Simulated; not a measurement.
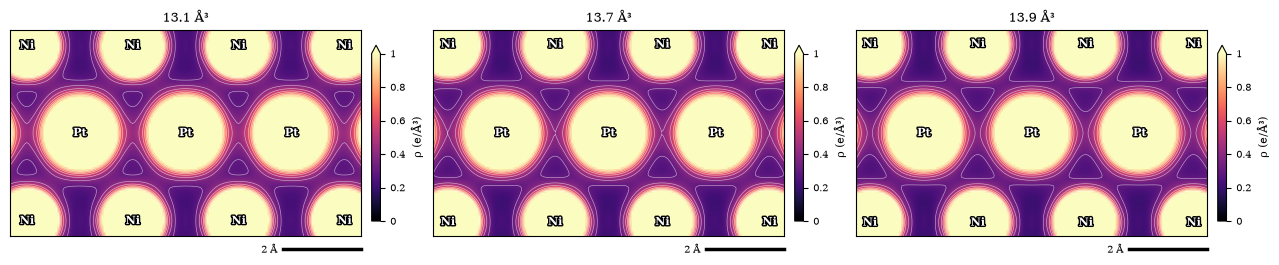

NiPt. The valence electron density of cells scaled evenly to different volumes (given per atom above each panel), on the (011) plane of each (indices in the axes of the cell below), at one length scale and on one colour scale.

A structure from a database of computed crystals, not necessarily the ambient phase; spin-polarised.

All numbers below come from Kohn-Sham DFT of a periodic cell, LDA, built-in PAW.

In a PAW calculation such maps are meaningful between the atoms, not at the nuclei.

The largest cell:

```
Pt Ni
1.0
     2.76309    0.00000    0.00000
     0.00000    2.76309    0.00000
     0.00000    0.00000    3.64850
Pt Ni
1 1
Direct
  0.00000 0.00000 0.00000
  0.50000 0.50000 0.50000
```

| volume (Å³/atom) | Ni–Pt contact in the plane (Å) | ρ at its midpoint (e/Å³) | pressure (GPa) | largest moment (μB) | 
| --- | --- | --- | --- | --- |
| 13.14 | 2.622 | 0.375 | −11.9 | 0.69 | 
| 13.40 | 2.639 | ? | ? | ? | 
| 13.66 | 2.656 | 0.351 | −19.3 | 0.75 | 
| 13.93 | 2.673 | 0.340 | −22.3 | 0.76 | 

What values belong in the row with question marks?

Answer. Over the known rows ln ρ falls by 1.92 per Å of Ni–Pt distance (a least-squares line), which gives 0.363 e/Å³ at 2.639 Å; the calculation gives 0.362 e/Å³. For the pressure, a straight line in volume between the neighbouring rows gives −15.6 GPa; the calculation gives −15.8. For the largest moment, a straight line in volume between the neighbouring rows gives 0.72 μB; the calculation gives 0.72.

Time and hardware: 4 timed runs behind this (LDA single point; inputs of 2 atoms) took 14 to 15 s of wall time each, on one thread of Intel Xeon at 2.3 GHz. Launch command: `dft run input.yaml --threads 1 --pin off --max-ram 3584MiB --backend cpu --events-out ev --progress --plain --runs-dir out`. The hosts were shared with other jobs. The program was a development build.
